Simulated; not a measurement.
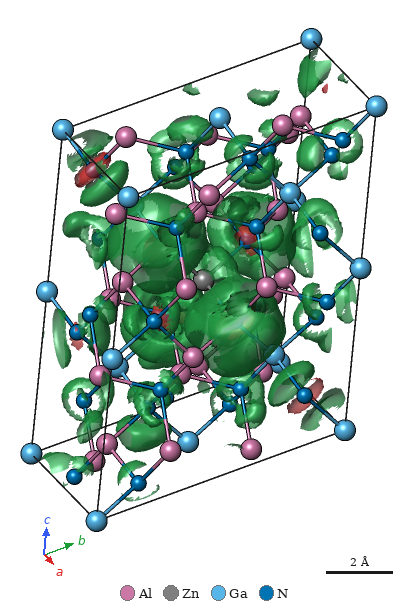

Figure 1: Zn on a gallium site in Al3GaN4 (64-site supercell, charge −1 at the neutral defect's positions). Change of density from the neutral defect, for each electron added, positive where density is gained: green surfaces at +0.003 and red ones at −0.003 1/Å³, in the supercell (defect at the centre) seen slightly off an axis (the regions close to the nuclei are left out). Cores are masked to 0.8 Å (Al), 0.8 Å (Zn), 0.8 Å (Ga) and 0.6 Å (N).

Host space group Pm; k mesh 2×2×1, Gaussian smearing of 0.05 eV; spin-polarised; the charge is compensated by a uniform background, with no correction for the cell's size. The host cell comes from a database of computed structures, not from a measurement. Periodic copies of the defect are only 8.0 Å apart, so its states may overlap. The defect started at one place with small seeded moments; other sites and spin states weren't tried.

Level of theory: DFT PBE, scalar-relativistic, plane waves, PAW.

In a PAW calculation such maps are meaningful between the atoms, not at the nuclei.

Q: Does the defect hold the charge?

A: The map is the change of the whole density, so it holds the host's screening as well as the carrier: about 15 % of it stands above the even share that like atoms far from the site hold, and about 30 % lies on the five atoms within 2.1 Å of the site, out of 64. The largest shares are on two N atoms 2.0 Å from the site (15 % together) and one N atom 2.0 Å from the site (under 10 %).
Shares are sums over atomic cells sized by the Bader volumes.
The moment goes from 0.5 to 0.0 μB; a value that isn't whole means levels partly filled, by the smearing or over the k-points.
The neutral cell has no gap at its Fermi level: its highest electrons sit in a partly filled band, so moments needn't be whole; PBE's narrow gaps, its spreading of carriers and the small cell can add to this.

Cost: 4 timed runs behind this (inputs of 64 atoms) took 13 s to 3.6 min of wall time each, on 8 threads of Arm Neoverse N1. Launch command: `dft run input.yaml --threads 8 --pin off --max-ram 16384MiB --backend cpu --events-out ev --progress --plain --runs-dir out`. The machines were shared, so the times are rough. The program was a development build.
